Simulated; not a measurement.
CaCN$_{2}$: band-structure calculation (part 2 of 2)

Continued. System: CaCN$_{2}$ (R-3m, 4 atoms in the cell). Method: DFT, dielectric-dependent PBE0 (fraction 1/eps_inf of PBE), plane waves, PAW, no spin polarisation; cutoff 420 eV, 6×6×6 k-mesh, fixed occupations. The structure derives from an entry of the Crystallography Open Database. The geometry comes from this level: r2scan-rvv10.

Geometry of the input (Å; fractional positions):
```
1.8300  1.0565  4.9317
-1.8300  1.0565  4.9317
0.0000  -2.1131  4.9317
Ca 0.0000  0.0000  0.0000
C  0.5000  0.5000  0.5000
N  0.5830  0.5830  0.5830
N  0.4170  0.4170  0.4170
```

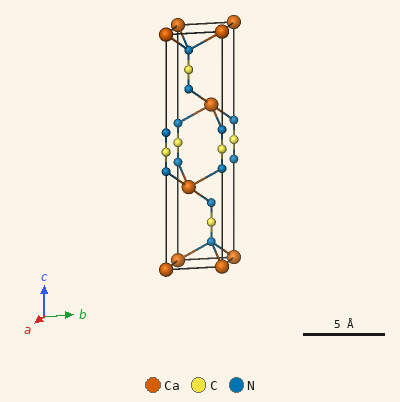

The structure as given in the input (ball-and-stick view of the cell 3 times as large as that of the calculation, set on its symmetry axes, seen slightly off an axis).

Output, continued
```
--- Per-component energies (eV) ---
  E_band       = -247.560279
  E_kinetic    = 630.672449
  E_local      = -1436.989920  (includes V_loc(G=0)·N_el)
  E_nonlocal   = 181.458584
  E_hartree    = 466.024257
  E_xc         = -223.135553
  E_vxc        = -279.691542  (∫ρ·V_xc dr)
  E_exx        = -87.969113  (= α·E_x^exact, valence–valence)
  E_paw        = -1208.041532  (= ΣΔE_a)
  E_vpaw       = -99.120390  (= ΣTr[D̂ρ^β])
  E_aug_tail   = 0.000197  (compensation charges beyond the density's cutoff)
  E_ewald      = -1162.247670
  E_core_change = -0.241198  (= ΣΔE_core)
  E_smearing   = -0.000000  (= −TS)
  E_closure    = 0.000000  (closes the sum)
  Σ components = -2840.469499   (vs F -2840.469499, Δ=-4.55e-13)
--- Forces (eV/Å), atoms counted from 1 ---
  atom   1  Ca     0.00000000     0.00000000     0.00000000
  atom   2  C      0.00000000     0.00000000     0.00000000
  atom   3  N      0.00000000    -0.00000000    -0.70595294
  atom   4  N     -0.00000000     0.00000000     0.70595294
  max |Σ_I F_I| component: 1.85e-17 eV/Å
--- Stress (GPa, compression-positive) ---
        1.554153       0.000000       0.000000
        0.000000       1.554153      -0.000000
       -0.000000      -0.000000      -4.025759
  P = ⅓ Tr σ = -0.3058 GPa (-3.058 kbar)
--- Band table (eV; the first three rows and the last of 32) ---
  k-point 0: bands = ["-38.4740", "-17.9785", "-17.6550", "-17.6550", "-16.2897", "-13.6705", "-3.8359", "-0.7397", "-0.7397", "-0.5729", "2.5004", "2.5004", "9.5586", "12.6794", "12.6834", "12.6834", "13.8278"]
  k-point 1: bands = ["-38.4666", "-17.9469", "-17.8075", "-17.6724", "-16.1358", "-13.7223", "-3.5836", "-1.1763", "-0.8769", "-0.8121", "2.5355", "2.6480", "10.3602", "11.7100", "12.6787", "12.7929", "13.3706"]
  k-point 2: bands = ["-38.4518", "-18.0895", "-17.8431", "-17.7068", "-15.8824", "-13.8313", "-3.0185", "-1.9647", "-1.2376", "-1.1294", "2.5529", "2.9369", "10.4830", "12.0660", "12.1891", "12.8386", "13.6574"]
  k-point 31: bands = ["-38.4738", "-18.1336", "-17.6546", "-17.6546", "-15.8531", "-14.0472", "-2.6031", "-1.9704", "-1.1033", "-1.1033", "3.6208", "3.6208", "10.3604", "10.7185", "10.7185", "12.3414", "13.1879"]
```

File bands.tsv
```
# k_distance	band_0	band_1	band_2	band_3	band_4	band_5	band_6	band_7	band_8	band_9	band_10	band_11	band_12	band_13	band_14	band_15	band_16
# fermi_ev = 3.620769
# lock_threshold_ev = 1e-6
# [0, 0, 0] at k_distance = 0.000000
# [0.5, 0.5, 0.5] at k_distance = 0.637015
# [0.8027358736, 0.1972641264, 0.5] at k_distance = 1.676443
# [0.5, -0.1972641264, 0.1972641264] at k_distance = 2.138460
# [0.5, 0, 0] at k_distance = 2.815756
# [0.3486320632, -0.3486320632, 0] at k_distance = 3.452439
# [0.6513679368, 0, 0.3486320632] at k_distance = 3.886752
# [0.5, 0, 0.5] at k_distance = 4.406466
# levels_relative_to = fermi_ev
# free_energy_ev = -2840.469499
# largest_residual_norms_ev = 1.278e-4 3.115e-4 3.694e-4 3.860e-4 3.944e-4 2.338e-4 1.054e-3 7.934e-4 6.647e-4 9.919e-4 1.923e-3 1.933e-3 1.464e-3 1.322e-3 1.417e-3 1.349e-3 1.477e-3
0.000000	-42.094720	-21.599242	-21.275809	-21.275809	-19.910422	-17.291222	-7.456677	-4.360437	-4.360437	-4.193711	-1.120395	-1.120395	5.937878	9.058594	9.062604	9.062604	10.207029
0.637015	-42.094528	-21.754396	-21.275418	-21.275418	-19.473899	-17.667948	-6.223910	-5.591124	-4.724029	-4.724029	0.000000	0.000000	6.739596	7.097694	7.097694	8.720602	9.567097
1.676443	-42.061969	-21.607056	-21.570759	-21.411885	-19.544919	-17.341359	-6.287225	-5.406343	-5.384614	-5.010206	-1.576837	-0.923727	7.939175	7.999908	8.778307	9.651531	10.172108
2.138460	-42.061969	-21.607056	-21.570759	-21.411885	-19.544919	-17.341359	-6.287225	-5.406343	-5.384614	-5.010205	-1.576837	-0.923727	7.939175	7.999908	8.778307	9.651531	10.172108
2.815756	-42.065201	-21.820277	-21.423563	-21.344575	-19.390674	-17.509332	-6.178481	-6.082868	-5.070102	-4.867468	-1.073665	-0.540261	6.371599	8.246342	9.411420	9.427052	9.705225
3.452439	-42.061617	-21.595311	-21.591045	-21.409997	-19.532662	-17.348568	-6.287056	-5.445965	-5.416757	-4.957438	-1.531854	-0.964388	7.743215	8.352477	8.655264	9.662582	10.061354
3.886752	-42.061617	-21.595311	-21.591045	-21.409997	-19.532662	-17.348568	-6.287056	-5.445965	-5.416757	-4.957438	-1.531854	-0.964388	7.743215	8.352477	8.655264	9.662582	10.061354
4.406466	-42.065207	-21.725067	-21.424364	-21.345167	-19.704726	-17.249447	-6.481062	-5.706760	-4.816643	-4.714433	-1.966910	-0.871890	7.117163	8.701227	9.194928	10.006123	10.716251
```

File v_z.tsv
```
# z_ang	v_es[eV]	v_tot[eV]
# format = dft-planar-average/11
# xc	{"exchange":"pbe","correlation":"pbe","exx":{"coeff":0.294463280150226,"omega":null}}
# density_cutoff_ev	1680
# datasets	Ca=:simpson_from_first_knot:soft:fock:shift=0	C=:simpson_from_first_knot:soft:fock:shift=0	N=:simpson_from_first_knot:soft:fock:shift=0
# lattice	1.829992474	1.056546648	4.931742138
# lattice	-1.829992474	1.056546648	4.931742138
# lattice	0.000000000	-2.113093295	4.931742138
# sites	4
# site	20	0.000000000	0.000000000	0.000000000
# site	6	0.000000000	0.000000000	7.397613207
# site	7	0.000000000	0.000000000	8.625161999
# site	7	0.000000000	0.000000000	6.170064415
0.000000	1.312628e0	-4.742986e0
0.214615	1.512731e0	-4.545750e0
0.429230	2.081571e0	-3.998872e0
0.643845	2.908831e0	-3.229768e0
0.858460	3.833340e0	-2.411650e0
1.073075	4.534349e0	-1.861272e0
1.287690	4.722401e0	-1.854609e0
1.502305	4.337242e0	-2.471350e0
1.716920	3.403173e0	-3.698439e0
1.931535	2.031744e0	-5.391014e0
2.146150	4.851944e-1	-7.237411e0
2.360765	-8.686253e-1	-8.824431e0
2.575380	-1.670076e0	-9.756526e0
2.789995	-1.670076e0	-9.756526e0
3.004610	-8.686253e-1	-8.824431e0
3.219225	4.851944e-1	-7.237411e0
3.433840	2.031744e0	-5.391014e0
3.648455	3.403173e0	-3.698439e0
3.863070	4.337242e0	-2.471350e0
4.077685	4.722401e0	-1.854609e0
4.292300	4.534349e0	-1.861272e0
4.506915	3.833340e0	-2.411650e0
4.721530	2.908831e0	-3.229768e0
4.936145	2.081571e0	-3.998872e0
5.150760	1.512731e0	-4.545750e0
```

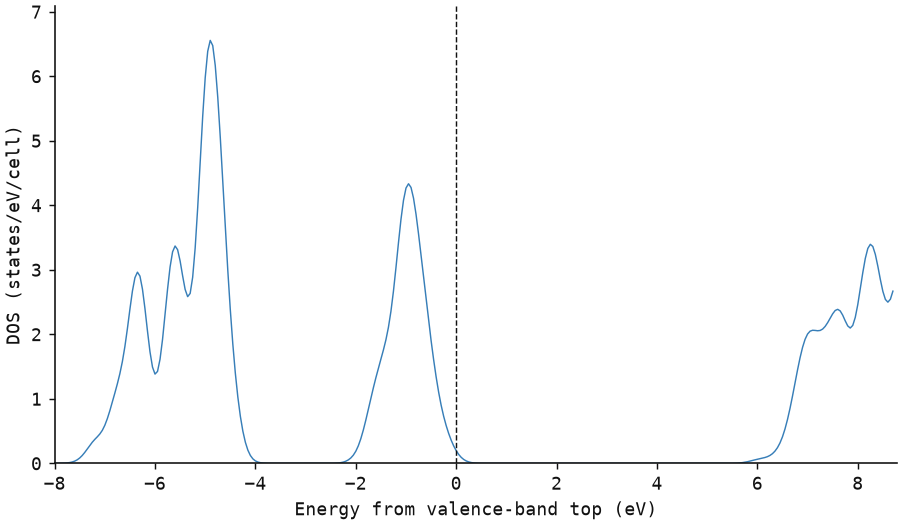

Density of states (the curve is built from the levels of the k mesh with Gaussians 0.4 eV wide, which also blur the band edges), with energies from the valence-band top. There is a gap of 5.94 eV on the k-point mesh. Small ripples come from the finite k-point mesh.

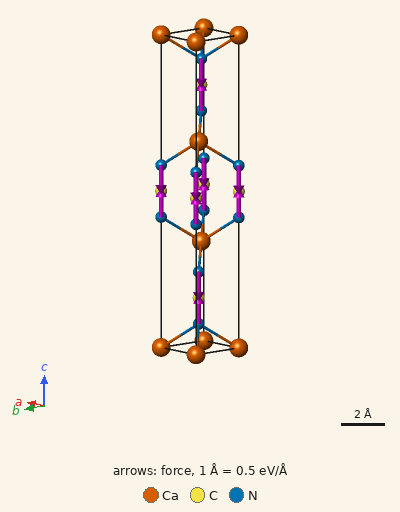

Forces on the atoms as pink arrows (ball-and-stick view of the cell 3 times as large as that of the calculation, set on its symmetry axes, seen at an oblique angle). The largest act on N3, N4 (0.71 eV/Å). Atoms are counted from 1 in the order of the input and aren't labelled in the picture. The geometry is not a stationary point of this energy.

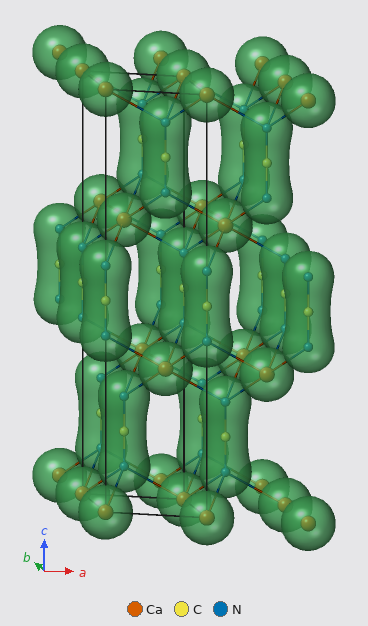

Isosurface of the valence pseudo-density at 0.5 e/Å³ (green), seen slightly off an axis. Sticks mark near contacts. The outline is the cell set on symmetry axes. At this value the density breaks into separate islands; it holds about 75 % of the electrons treated as valence (semicore included). It is pinched off along the Ca–N (2.45 Å) contacts. On the grid the lowest density along these lines, outside the cores, is 3 e/Å³ (C–N, 1.23 Å) and 0.24 e/Å³ (Ca–N, 2.45 Å). In a PAW calculation such maps are meaningful between the atoms, not at the nuclei.

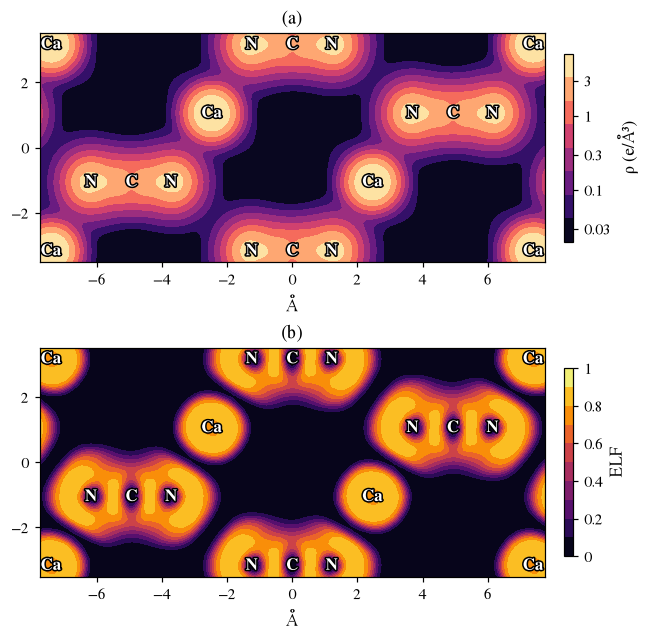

(a) valence pseudo-density; (b) electron localisation function on the (110) plane of the conventional cell. Atoms in the plane: Ca, C and N. C–N (1.23 Å): the density is about 3 e/Å³ at the midpoint; the ELF peaks at about 0.85 between the atoms (inside overlapping PAW spheres, so only a guide); a double or triple bond. Away from the nuclei the density in this plane falls to 0.009 e/Å³ at its lowest. The strong features right at Ca lie inside the PAW spheres (semicore, d or f shells) and say nothing about bonding.

The run behind this (4 atoms in its input) needed 2.1 min of wall time on 2 threads of Arm Neoverse V1. Launch command: `dft run input.yaml --threads 2 --pin off --max-ram 2211MiB --backend cpu --events-out ev --progress --plain --runs-dir out`. The host was shared with other jobs. The program was a development build.
